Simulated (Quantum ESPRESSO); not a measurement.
**La2O3: 7 runs along one coordinate**

System: La2O3 (P-3m1, 5 atoms in the cell).
Method: Kohn-Sham DFT of a periodic cell, LDA, GBRV 1.5 LDA, no spin polarisation (Quantum ESPRESSO 7.5).

The 7 runs differ only in the geometry, by an even scaling of the cell at fixed fractional positions. The structure derives from a Materials Project entry.

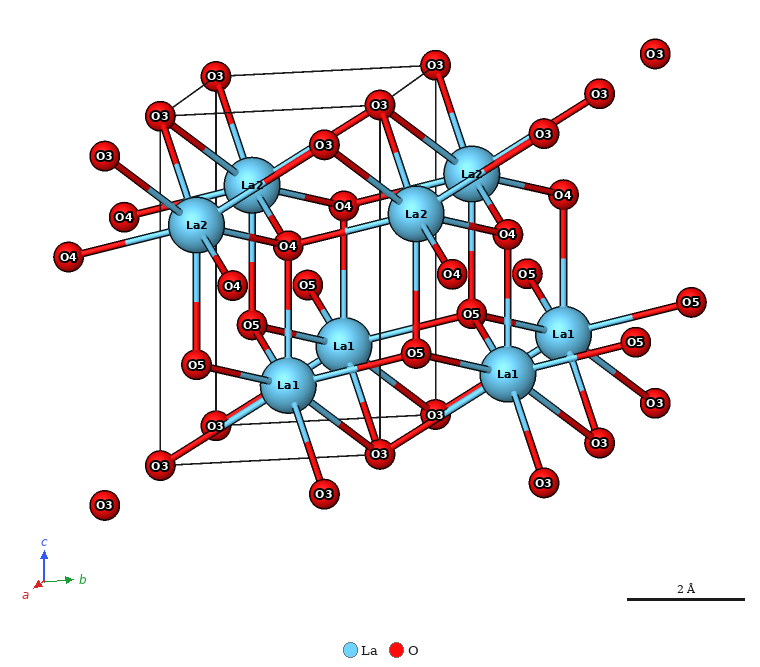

Figure 1. The structure of run 4 (ball-and-stick view of the cell of the calculation, repeated 2 × 2 × 1, seen slightly off an axis; bonded neighbours outside the cell are drawn too; atoms are numbered from 1 in the order of the input).

**Input of run 4**
```
&CONTROL
  calculation = 'scf'
  prefix = 'pwscf'
  outdir = './tmp'
  pseudo_dir = './pseudo'
  tstress = .true.
  disk_io = 'nowf'
/
&SYSTEM
  ibrav = 0
  nat = 5
  ntyp = 2
  ecutwfc = 45
  ecutrho = 360
  nbnd = 28
  occupations = 'smearing'
  smearing = 'fd'
  degauss = 0.00367493
/
&ELECTRONS
  conv_thr = 1d-09
  electron_maxstep = 120
  mixing_beta = 0.5
/
ATOMIC_SPECIES
La   138.9055 la_lda_v1.uspp.F.UPF
O     15.9990 o_lda_v1.2.uspp.F.UPF
CELL_PARAMETERS angstrom
   3.9307778780    0.0000000000    0.0000000000
  -1.9653889390    3.4041534990    0.0000000000
   0.0000000000    0.0000000000    6.1119535200
ATOMIC_POSITIONS crystal
La     0.3333333333    0.6666666667    0.2462356800
La     0.6666666667    0.3333333333    0.7537643200
O      0.0000000000    0.0000000000    0.0000000000
O      0.3333333333    0.6666666667    0.6458906500
O      0.6666666667    0.3333333333    0.3541093500
K_POINTS automatic
8 8 5 0 0 0
```

Command:
```bash
OMP_NUM_THREADS=1 mpirun -n 2 pw.x -nk 2 -in pw.in > pw.out
```

Lattice vectors (Å) and fractional positions of run 4:
```
   3.930778    0.000000    0.000000
  -1.965389    3.404153    0.000000
   0.000000    0.000000    6.111954
La  0.333333  0.666667  0.246236
La  0.666667  0.333333  0.753764
O   0.000000  0.000000  0.000000
O   0.333333  0.666667  0.645891
O   0.666667  0.333333  0.354109
```

Run 5 differs from it as follows:
```diff
-   3.9307778780    0.0000000000    0.0000000000
-  -1.9653889390    3.4041534990    0.0000000000
-   0.0000000000    0.0000000000    6.1119535200
+   3.9568102782    0.0000000000    0.0000000000
+  -1.9784051391    3.4266982189    0.0000000000
+   0.0000000000    0.0000000000    6.1524312130
```

**Results, with one run withheld**

```tsv
run	volume per atom (Å³)	free energy per atom, from the lowest run given (meV)	pressure (GPa)	gap on the mesh (eV)
1	15.375	2.98	3.04	3.81
2	15.703	0.00	−0.28	3.82
3	16.030	3.44	−3.25	3.82
4	16.357	12.64	−5.92	3.82
5	16.684	?	?	?
6	17.011	45.97	−10.43	3.77
7	17.338	69.06	−12.34	3.74
```

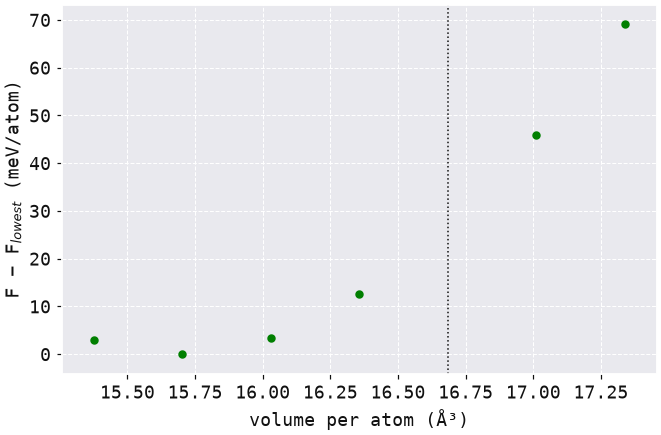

Figure 2. Free energy per atom of the runs given; the dotted line marks run 5.

Fit the runs given and predict run 5.

A cubic polynomial in V^(−2/3) (the Birch–Murnaghan form), fitted to the 6 runs given, misses them by at most 0.01 meV per atom. With x = V^(−2/3) − 0.15569 Å⁻², it reads F = 9.938 − 5091.8 x + 6.4857e+05 x² + 6.3073e+05 x³ (meV per atom). At run 5 it gives 27.00 meV per atom, and the run itself gives 27.00. The slope of the fit gives a pressure −dF/dV of −8.20 GPa there, and the run prints −8.30 GPa. The two needn't agree exactly: the fit is approximate, and the printed stress carries an error of its own. The fit has its minimum at 15.685 Å³ per atom, where V d²F/dV² gives 152 GPa. Cell shape and fractional positions are held, so this is the stiffness under even scaling; the relaxed bulk modulus wasn't computed. The gap on the mesh lies between 3.74 eV (run 7) and 3.82 eV (run 3); run 5 has 3.80 eV. These are gaps of this functional on this mesh, which can miss the band edges; they aren't the measured gap.

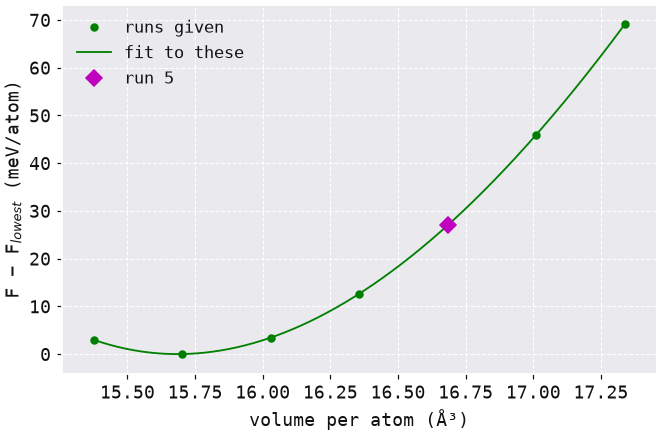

Figure 3. The fit and the withheld run.

**Some lines of the output (run 5)**
```
[...]
     total energy              =    -302.12153803 Ry
     total energy              =    -302.12233394 Ry
     total energy              =    -302.12240624 Ry
     total energy              =    -302.12242108 Ry
     total energy              =    -302.12241610 Ry
     total energy              =    -302.12241794 Ry
     total energy              =    -302.12241935 Ry
     total energy              =    -302.12241930 Ry
     total energy              =    -302.12241934 Ry
     the Fermi energy is    10.8148 ev
!    total energy              =    -302.12241935 Ry
     The total energy is F=E-TS. E is the sum of the following terms:
     Computing stress (Cartesian axis) and pressure
          total   stress  (Ry/bohr**3)                   (kbar)     P=      -82.96
```

Notes on the run: negative rho.

Run times: 7 timed runs behind this (LDA single point; inputs of 5 atoms) took 58 to 84 s of wall time each (median 62 s), on 2 MPI ranks of Arm Neoverse V2. The hosts were shared with other jobs, which can slow a run.
